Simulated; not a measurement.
**Single-point calculation of Hf (part 1 of 2)**

Hf (slab, 16 atoms in the cell), computed with DFT PBE+D3(BJ), scalar-relativistic, plane waves, PAW, no spin polarisation.

The structure derives from an entry of the Crystallography Open Database. It belongs to a series of runs on one base structure; here: the slab at its places in the relaxed adsorbed structure. Figures and captions count atoms from 1; the log counts them from 0 in places.

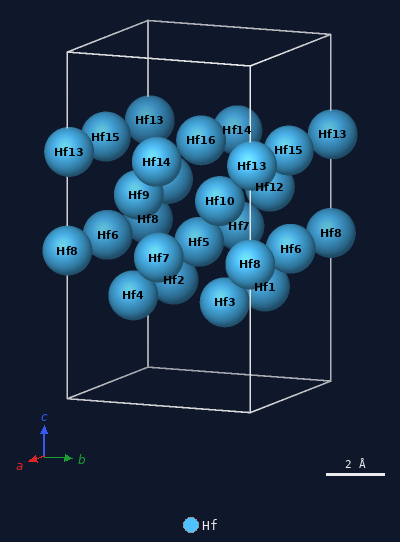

*The structure (spheres-only view of the cell of the calculation, with the vacuum cut short, seen slightly off an axis; atoms are numbered from 1 in the order of the input).*

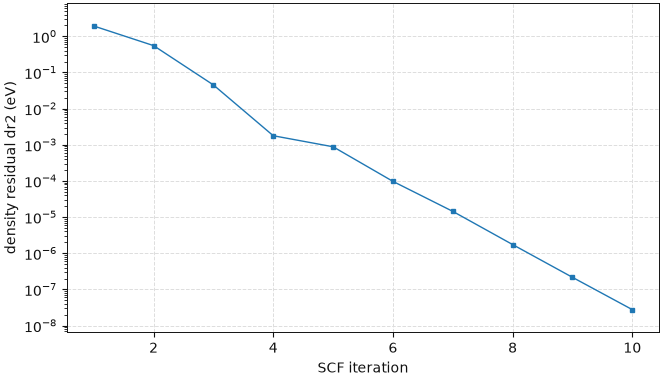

*Convergence of the self-consistent field: density residual dr2 against the SCF iteration.*

The residual falls at every step.

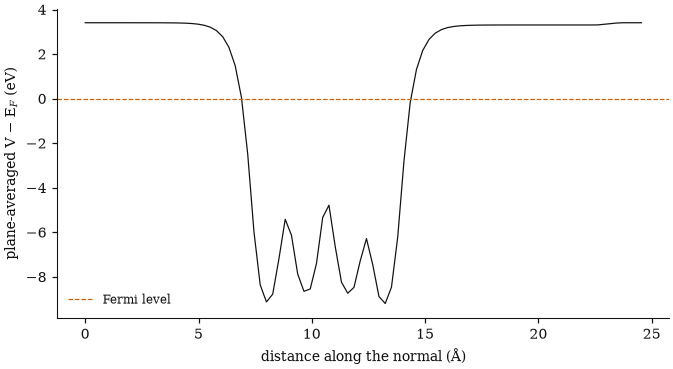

*Plane average of the electrostatic potential energy of an electron across the cell, from the Fermi level.*

The vacuum level lies 3.31 eV above the Fermi level on the upper side and 3.41 eV on the lower.

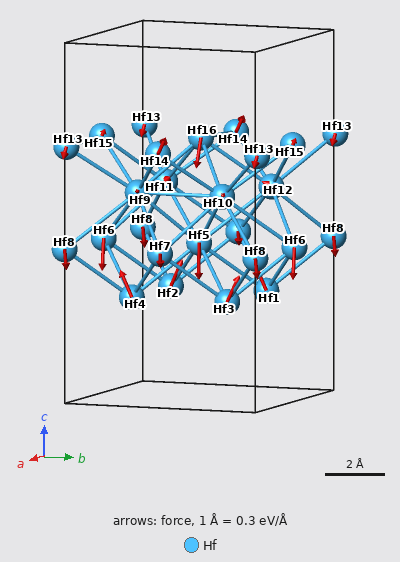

*Forces on the atoms as red arrows (ball-and-stick view of the cell of the calculation, with the vacuum cut short, seen slightly off an axis; atoms are numbered from 1 in the order of the input).*

The largest act on Hf5 (0.39 eV/Å); Hf6 (0.34 eV/Å); Hf16 (0.32 eV/Å); Hf1, Hf2, Hf3, Hf4 (0.31 eV/Å), among others. The geometry is not a stationary point of this energy.

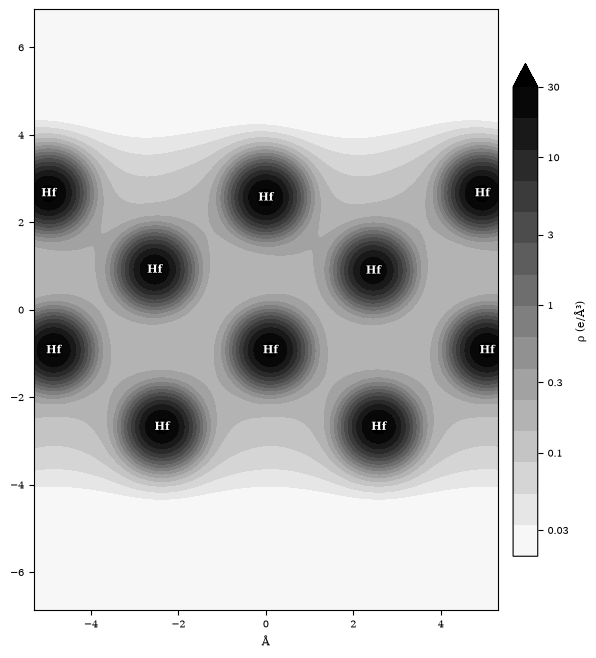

*Valence pseudo-density on the (110) plane of the calculation cell, a cut from vacuum to vacuum.*

Atoms in the plane: Hf. Hf–Hf (2.96 Å): ρ is about 0.22 e/Å³ halfway. Hf–Hf (2.99 Å): ρ is about 0.23 e/Å³ halfway. Hf–Hf (3.04 Å): ρ at the midpoint is about 0.21 e/Å³. Hf–Hf (3.18 Å): the density is about 0.18 e/Å³ at the midpoint. Hf–Hf (3.23 Å): ρ at the midpoint is about 0.17 e/Å³. The density dies away to nearly zero in the vacuum. The fields are those of the smooth PAW valence density.

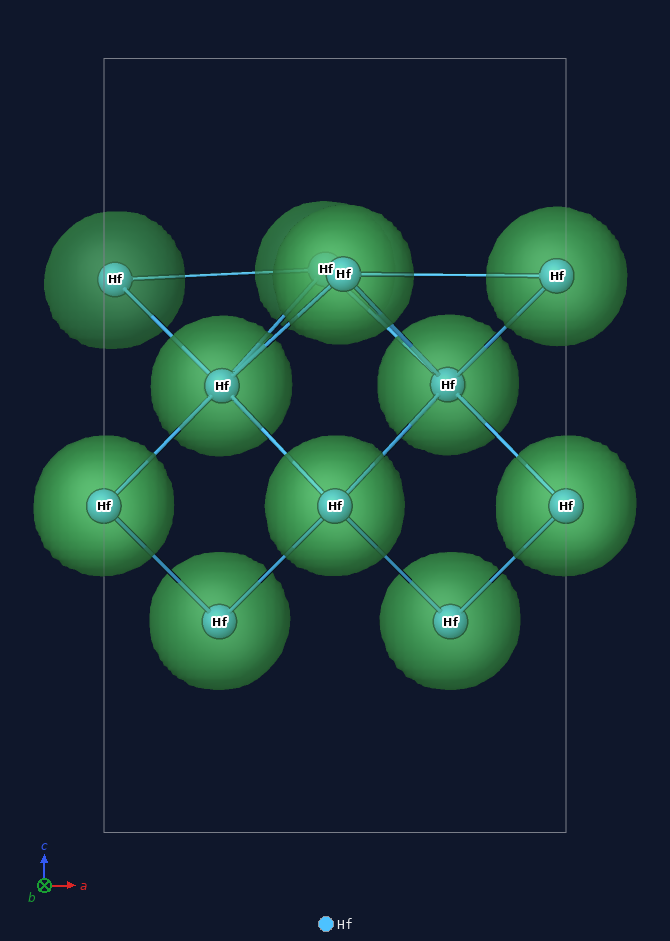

*Isosurface of the valence electron density at 0.5 e/Å³ (green), seen along the b axis. Sticks mark near contacts.*

At this value the density breaks into separate islands; it holds about 85 % of the electrons treated as valence (semicore included). It is pinched off along the Hf–Hf (2.95 Å), Hf–Hf (2.99 Å), Hf–Hf (3.04 Å) and Hf–Hf (3.12 Å) contacts. On the grid the lowest density along these lines, outside the cores, is 0.23 e/Å³ (Hf–Hf, 2.95 Å), 0.23 e/Å³ (Hf–Hf, 2.99 Å), 0.22 e/Å³ (Hf–Hf, 3.04 Å) and 0.23 e/Å³ (Hf–Hf, 3.12 Å).

The input that produced these results follows, with the program's output.

## Input file
```yaml
crystal:
  lattice:
    - [7.0094292686, 0.0, 0.0]
    - [0.0, 7.0094292686, 0.0]
    - [0.0, 0.0, 24.8231719514]
  atoms:
    - { symbol: Hf, position: [0.25, 0.75, 0.3222795224] }
    - { symbol: Hf, position: [0.25, 0.25, 0.3222795224] }
    - { symbol: Hf, position: [0.75, 0.75, 0.3222795224] }
    - { symbol: Hf, position: [0.75, 0.25, 0.3222795224] }
    - { symbol: Hf, position: [0.5, 0.5, 0.3928731323] }
    - { symbol: Hf, position: [0.5, 0.0, 0.3928731323] }
    - { symbol: Hf, position: [0.0, 0.5, 0.3928731323] }
    - { symbol: Hf, position: [0.0, 0.0, 0.3928731323] }
    - { symbol: Hf, position: [0.7438559534, 0.2777430918, 0.467072734] }
    - { symbol: Hf, position: [0.746434436, 0.7224106014, 0.4668386422] }
    - { symbol: Hf, position: [0.255651966, 0.2224148944, 0.4663823242] }
    - { symbol: Hf, position: [0.2530307636, 0.7778414643, 0.4662276938] }
    - { symbol: Hf, position: [-0.0201107443, 0.0009761993, 0.5335189246] }
    - { symbol: Hf, position: [0.0241811681, 0.4993726389, 0.5312835089] }
    - { symbol: Hf, position: [0.5184536749, -0.0018288383, 0.5345763172] }
    - { symbol: Hf, position: [0.4796186897, 0.5020388326, 0.5374613695] }
basis:
  ecutwfc: 420
kpoints:
  mp_grid: { grid: [3, 3, 1] }
hamiltonian:
  xc: pbe
  dispersion: d3bj
scf:
  occupations: { method: gaussian, width: 0.1 }
output:
  forces: true
  eigenvalues: true
  write_density: true
  volumetric_format: npy
efield:
  axis: 3
  dipole_correction: true
  ramp_width: 0.04
```

Launch command:
```bash
dft run input.yaml --threads 4 --pin off --max-ram 12288MiB --backend cpu --events-out ev --progress --plain --runs-dir out
```

## Log
```
Engine: dft, x86_64-unknown-linux-gnu
Pseudopotentials: kind: paw
Pseudopotential: Hf, paw, valence charge 26, recommended cutoff 420 eV (normal), Hf.paw
Functional definition: PBE
  parameter kappa = 0.804
  parameter beta = 0.06672455060314922
  exchange = pbe_x(kappa = kappa, mu = beta*pi^2/3)
  correlation = pbe_c(beta = beta)
Crystal: 16 atoms, lattice volume = 1219.615 Å³
Basis set: ecut = 420 eV, 23855 PW (Γ), exchange–correlation on 96×96×360 points (8 copies of the dense FFT grid, shifted against one another)
Bands: 250, of which v1, the nominal top of the filled ones, is band 208 counted from 1 (207 counted from 0)
Symmetry: 1 space group operations
Space group: P1 (ITA 1), of the structure as read, at distance tolerance 1.1e-4 Å
k-points: 5 of 9 (time reversal used)
Non-local potential: Hf, projectors of the file, l = 0: 3, l = 1: 2, l = 2: 2, l = 3: 3
PAW form: soft (Blöchl's): semilocal exchange-correlation on the pseudo side does not see the compensation charge
PAW one-centre angular grid: Hf, 590 points (default); XC on 64 Gauss nodes
Initial density: superposition of atomic densities (neutral atoms: chi_scale 0, normalization atom), corrected by the library's trained network
Initial wavefunctions: pseudopotential atomic-orbital guess
Functional: x = pbe(κ = 0.804, μ = 0.2195149727645171), c = pbe(β = 0.06672455060314922)
SCF iter   1: F=—  HF=-251534.671950 eV  |F-HF|=—  |Δ(HF+E_count)|=         —  Δρ=3.69e-3  dr2=1.93e0  ethr=1.77e-3  p=-0.009 e·Å  D=-1.26e-3 V/Å  ΔV_dip=0.03 eV  dr2_dipole=2.85e-1  V_vac-E_F(+/−)=3.71/3.68 eV  ⟨swp⟩=6.0  Hψ=4126  notcnv=0  defer=8
efield: sawtooth ramp at fractional position 0.9099 (placed from the atoms, in the widest stretch of the axis that holds none; the zero of the levels goes with the place), width 0.0400; the density the first Hamiltonian is built on has a dipole p = -0.009 e·Å; the dipole correction subtracts the counter field D = -1.26e-3 V/Å, which shifts the + side's vacuum level by +0.03 eV against the − side's; the planar-averaged density in the ramp window peaks in size at 6.0e-6 e/Å³
preconditioner: auto → LDOS  [metal: Δε(μ)=0.049 eV  Ē_g=16.765 eV  σ=0.100 eV  W_gap=0.27  n_scr=262 (ndim 8)  ℏωp=20.8 eV  f_vac=0.640  D(μ)=17.43/eV (n_scr^D=84)  β→1.0]
SCF iter   2: F=—  HF=-251534.588389 eV  |F-HF|=—  |Δ(HF+E_count)|=   8.36e-2  Δρ=2.02e-3  dr2=5.53e-1  ethr=4.63e-4  p=0.047 e·Å  D=6.97e-3 V/Å  ΔV_dip=-0.17 eV  dr2_dipole=1.15e-1  V_vac-E_F(+/−)=3.32/3.49 eV  ⟨swp⟩=2.0  Hψ=1571  notcnv=0  defer=149
SCF iter   3: F=—  HF=-251534.569824 eV  |F-HF|=—  |Δ(HF+E_count)|=   1.86e-2  Δρ=6.80e-4  dr2=4.52e-2  ethr=1.33e-4  p=0.018 e·Å  D=2.70e-3 V/Å  ΔV_dip=-0.07 eV  dr2_dipole=6.52e-3  V_vac-E_F(+/−)=3.43/3.49 eV  ⟨swp⟩=2.0  Hψ=1308  notcnv=0  defer=149
SCF iter   4: F=—  HF=-251534.566361 eV  |F-HF|=—  |Δ(HF+E_count)|=   3.46e-3  Δρ=2.76e-4  dr2=1.78e-3  ethr=1.09e-5  p=0.024 e·Å  D=3.62e-3 V/Å  ΔV_dip=-0.09 eV  dr2_dipole=7.22e-6  V_vac-E_F(+/−)=3.36/3.45 eV  ⟨swp⟩=2.0  Hψ=2063  notcnv=0  defer=149
SCF iter   5: F=—  HF=-251534.565976 eV  |F-HF|=—  |Δ(HF+E_count)|=   3.84e-4  Δρ=1.35e-4  dr2=8.81e-4  ethr=4.27e-7  p=0.026 e·Å  D=3.79e-3 V/Å  ΔV_dip=-0.09 eV  dr2_dipole=7.35e-5  V_vac-E_F(+/−)=3.33/3.43 eV  ⟨swp⟩=2.0  Hψ=2116  notcnv=0  defer=149
SCF iter   6: F=—  HF=-251534.565867 eV  |F-HF|=—  |Δ(HF+E_count)|=   1.10e-4  Δρ=4.48e-5  dr2=9.73e-5  ethr=2.12e-7  p=0.026 e·Å  D=3.83e-3 V/Å  ΔV_dip=-0.10 eV  dr2_dipole=6.32e-6  V_vac-E_F(+/−)=3.32/3.42 eV  ⟨swp⟩=2.0  Hψ=2097  notcnv=0  defer=149
SCF iter   7: F=—  HF=-251534.566711 eV  |F-HF|=—  |Δ(HF+E_count)|=   8.45e-4  Δρ=1.83e-5  dr2=1.44e-5  ethr=2.34e-8  p=0.026 e·Å  D=3.91e-3 V/Å  ΔV_dip=-0.10 eV  dr2_dipole=2.37e-7  V_vac-E_F(+/−)=3.31/3.41 eV  ⟨swp⟩=2.0  Hψ=1694  notcnv=0  defer=104
SCF iter   8: F=—  HF=-251534.566712 eV  |F-HF|=—  |Δ(HF+E_count)|=   8.69e-7  Δρ=7.62e-6  dr2=1.74e-6  ethr=3.46e-9  p=0.027 e·Å  D=3.98e-3 V/Å  ΔV_dip=-0.10 eV  dr2_dipole=2.09e-7  V_vac-E_F(+/−)=3.31/3.41 eV  ⟨swp⟩=2.0  Hψ=2075  notcnv=0  defer=104
SCF iter   9: F=—  HF=-251534.566713 eV  |F-HF|=—  |Δ(HF+E_count)|=   7.48e-7  Δρ=3.45e-6  dr2=2.16e-7  ethr=4.18e-10  p=0.027 e·Å  D=4.01e-3 V/Å  ΔV_dip=-0.10 eV  dr2_dipole=4.95e-11  V_vac-E_F(+/−)=3.31/3.41 eV  ⟨swp⟩=2.0  Hψ=2071  notcnv=0  defer=104
SCF iter  10: F=-251534.566713 eV  HF=-251534.566713 eV  |F-HF|=3.68e-8  |Δ(HF+E_count)|=   1.69e-7  Δρ=1.15e-6  dr2=2.76e-8  ethr=2.40e-11  p=0.027 e·Å  D=4.02e-3 V/Å  ΔV_dip=-0.10 eV  dr2_dipole=3.97e-10  V_vac-E_F(+/−)=3.31/3.41 eV  ⟨swp⟩=14.8  Hψ=7184  notcnv=0
SCF 1 converged in 10 iterations: F = -251534.566713 eV  dr2 = 2.76e-8
  greatest PAW one-centre occupation: 0.998 electrons in one spin orbital (limit 2), on the Hf atom at site 12 (counted from 0), in its partial waves of l = 0
SCF converged after 10 iterations
Free energy (F): -251534.566713 eV
Harris-Foulkes:  -251534.566713 eV  (|F-HF|=3.68e-8)
Internal energy: -251534.462645 eV  (E = F + TS)
E sigma→0 (E₀):  -251534.514679 eV
Entropy (-TS):   -0.104068 eV (-6.504 meV/atom)
Fermi energy:    3.503066 eV
Dipole field:    D = 0.004013 V/Å  (p = 0.027050 e·Å, saw-weighted, corrected)
Work function:   Φ+ = 3.3070 eV   Φ− = 3.4066 eV
Levels:          The Fermi level and band energies are counted from a zero that moves with the ramp; work functions are not
--- Per-component energies (eV) ---
  E_band       = -6221.182291
  E_kinetic    = 6767.270616
  E_local      = -768223.273684  (includes V_loc(G=0)·N_el)
  E_nonlocal   = -19912.481354
  E_hartree    = 378312.909801
  E_xc         = -4786.733697
  E_vxc        = -4238.621405  (∫ρ·V_xc dr)
  E_paw        = -110840.028586  (= ΣΔE_a)
  E_vpaw       = 22760.080053  (= ΣTr[D̂ρ^β])
  E_aug_tail   = -0.000021  (compensation charges beyond the density's cutoff)
  E_efield     = 0.000054  (sawtooth field / dipole correction)
  E_vefield    = 0.036255  (∫n·V_field dr)
  E_ewald      = 267152.446952
  E_disp       = -4.572727  (pairwise vdW)
  E_smearing   = -0.104068  (= −TS)
  E_closure    = 0.000000  (closes the sum)
  Σ components = -251534.566713   (vs F -251534.566713, Δ=0.00e0)
--- Forces (eV/Å), atoms counted from 1 ---
  atom   1  Hf     0.01121334    -0.12674386     0.28246536
  atom   2  Hf     0.00436469     0.12874647     0.28471547
  atom   3  Hf    -0.01117103     0.13100845     0.27997499
  atom   4  Hf    -0.00424813    -0.13225680     0.27705796
  atom   5  Hf    -0.00636848    -0.00622732    -0.38738224
  atom   6  Hf     0.06176104     0.00776953    -0.33116938
  atom   7  Hf    -0.04524646    -0.00914233    -0.15350732
  atom   8  Hf    -0.02175213     0.01218792    -0.21852017
  atom   9  Hf    -0.01830628    -0.01821815     0.02975028
  atom  10  Hf    -0.02039981     0.01793111     0.03749546
  atom  11  Hf     0.05681686     0.07809056     0.05865945
  atom  12  Hf     0.05964810    -0.08384581     0.05764733
  atom  13  Hf     0.07575040    -0.00686112    -0.12526919
  atom  14  Hf    -0.20196064     0.00262746     0.14901119
  atom  15  Hf    -0.00947746     0.03090021     0.07427051
  atom  16  Hf     0.06937992    -0.02596670    -0.31499227
  max |Σ_I F_I| component: 2.07e-4 eV/Å
--- Band table (eV; the first three rows and the last of 5) ---
```

Run time: the PBE+D3(BJ) single point behind this (16 atoms in its input) needed 15 s of wall time on 4 threads of AMD EPYC 9R45 (Zen 5), with a peak memory of 5.1 GiB. The host was shared, so the time is rough. The program was a development build.
